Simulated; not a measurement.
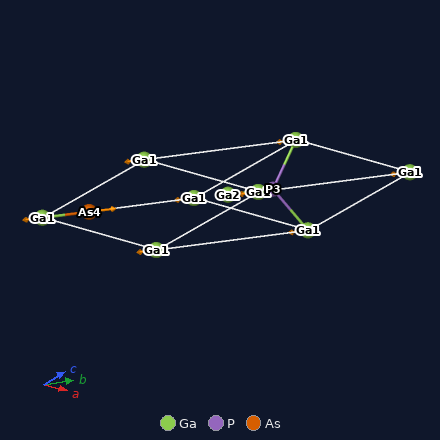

Two computed energy maps of cells of Ga₂AsP. The picture above is the structure of the first map; orange arrows give the pattern of the mode.

Map 1

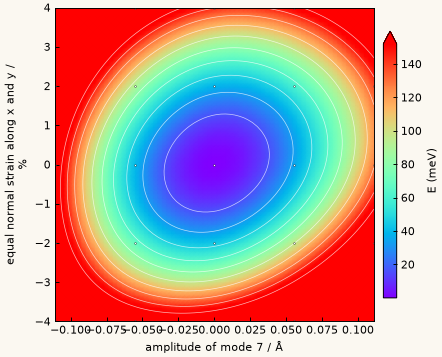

Ga2AsP (R3m, No. 160; 4 atoms in the cell). The energy is mapped over a normal mode and a strain (zone-centre modes of the 4-atom cell of this scan). The first coordinate is: amplitude of mode 7 (240 cm⁻¹), largest displacement in the unstrained cell; the second: equal normal strain along x and y. Nothing is relaxed (the pattern is fixed in fractional coordinates). The grid has 5 × 5 points. Points are written as (first, second). All energies are given in meV per cell relative to the lowest grid point. This map comes from an electronic-structure code, DFT PBE, scalar-relativistic, plane waves, PAW. Settings: cutoff 420 eV, k-mesh 9×9×9, gaussian smearing 0.05 eV, no spin polarisation.

Drawn: a smooth colour map with a few white contour lines, dots at the grid points, one colour for all values above the top of the scale. Between grid points the surface is interpolated.

Map 2

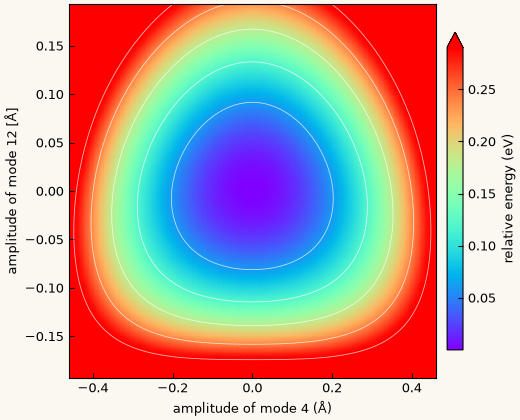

Ga2AsP (R3m, No. 160; 4 atoms in the cell). 
- The energy is mapped over two normal modes frozen in (zone-centre modes of the 4-atom cell of this scan).
- The first coordinate is: amplitude of mode 4 (69 cm⁻¹), largest displacement; the second: amplitude of mode 12 (338 cm⁻¹), largest displacement.
- Nothing is relaxed (the cell and all other modes fixed).
- The grid has 5 × 5 points; 15 points were computed and 10 follow by symmetry.
- Points are written as (first, second).
- All energies are given in eV per cell relative to the lowest grid point.
- Computed with an electronic-structure code, DFT PBE, scalar-relativistic, plane waves, PAW. Settings: cutoff 420 eV, k-mesh 9×9×9, gaussian smearing 0.05 eV, no spin polarisation.

The picture shows a smooth colour map with a few white contour lines, one colour for all values above the top of the scale. Between grid points the surface is interpolated.

What does each map show?

Map 1: The lowest grid point is at (0.000 Å, 0 %). No other kind of well shows on this grid. The highest grid point, (0.111 Å, −4 %), lies 396 meV above the lowest.
Map 2: The lowest grid point is at (0.00 Å, 0.000 Å). No other kind of well shows on this grid. The highest grid point, (−0.46 Å, 0.193 Å), lies 0.591 eV above the lowest.

Maps 1, 2 start from a relaxed reference structure. Do they show a way to lower its energy?

No. In each of them the reference is the lowest point, within the accuracy of the grid, so it is stable against the distortions scanned (other distortions weren't tried).

PAW datasets: the set soft_1.

Of two timed runs behind this (inputs of 4 atoms), the shorter took 5.3 min of wall time and the longer 10 min, on one thread of Intel Xeon Platinum 8488C (Sapphire Rapids). Launch command: `dft run input.yaml --threads 1 --pin off --max-ram 2048MiB --backend cpu --events-out ev --progress --plain --runs-dir out`. The hosts were shared, and the program was a development build.
